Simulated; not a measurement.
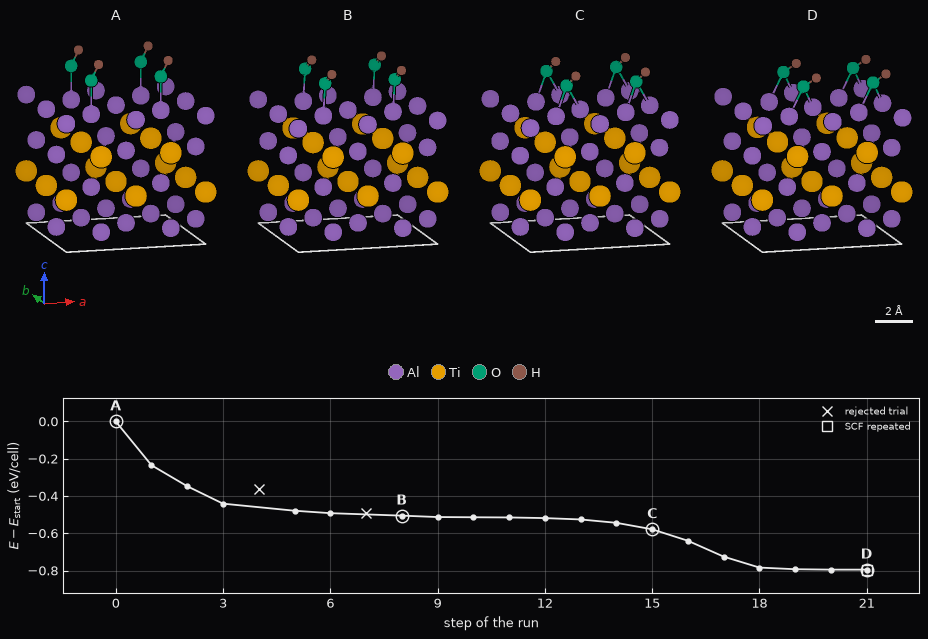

Frames of a constrained relaxation of a slab of composition Ti2Al6HO (cut from the Cmmm phase), marked on the history of the run. A ball-and-stick model of the 2 × 2 repeat of the cell, outlined in the plane, without the vacuum, seen slightly off an axis.

Case: OH put at a top Al site. The slab is the (0 1 0) face of TiAl2 with OH on it. 4 atoms are held fixed.

Computed with an electronic-structure code, DFT PBE, scalar-relativistic, plane waves, PAW. (plane-wave cutoff 420 eV; k-point mesh 7 × 7 × 1; occupations gaussian; smearing width 0.1 eV; no spin polarisation; dipole correction; atoms relaxed in a fixed cell; force threshold 0.03 eV/Å; at most 70 steps)

What happens along the run?

Answer. Over 18 accepted moves (21 points after the start) the energy falls by 0.795 eV per cell of the calculation. The largest force component left free by the constraints goes from 1.9 to 0.029 eV/Å. The line search rejected the trial steps at points 4, 7 of the run, counted from 0. 1 step only repeated the SCF at the same geometry. The atom that moves furthest is the H atom (1.62 Å at 57° to the normal (−c side)). Largest moves by element: H 1.62 Å, O 1.51 Å, Al 0.16 Å, Ti 0.04 Å. The cell stays as it was. Among the contacts that change: Al–O 3.381 → 1.960 Å, Al–Ti 2.799 → 2.699 Å, Al–O 1.880 → 1.962 Å, Al–Ti 2.770 → 2.690 Å. New near contacts form, among them: Al–O (3.38 → 1.96 Å). Bond angles that change, for instance: Al–O–H 155.6° → 118.4°. Cost: 3.9 min on 2 threads of Intel(R) Xeon(R) 6975P-C (Granite Rapids), with other jobs on the host, peak memory 0.8 GiB. From step 0 to 8: the H atom moves most (0.61 Å), energy −0.505 eV per cell of the calculation. From step 8 to 15: the H atom moves most (0.84 Å), energy −73.2 meV per cell of the calculation. From step 15 to 21: the H atom moves most (0.73 Å), energy −0.216 eV per cell of the calculation.

Limits of the set-up: the cell has an odd number of electrons but was run without spin polarisation; the periodic images lie only 3.9 Å apart, so the values are limited by the cell's size.
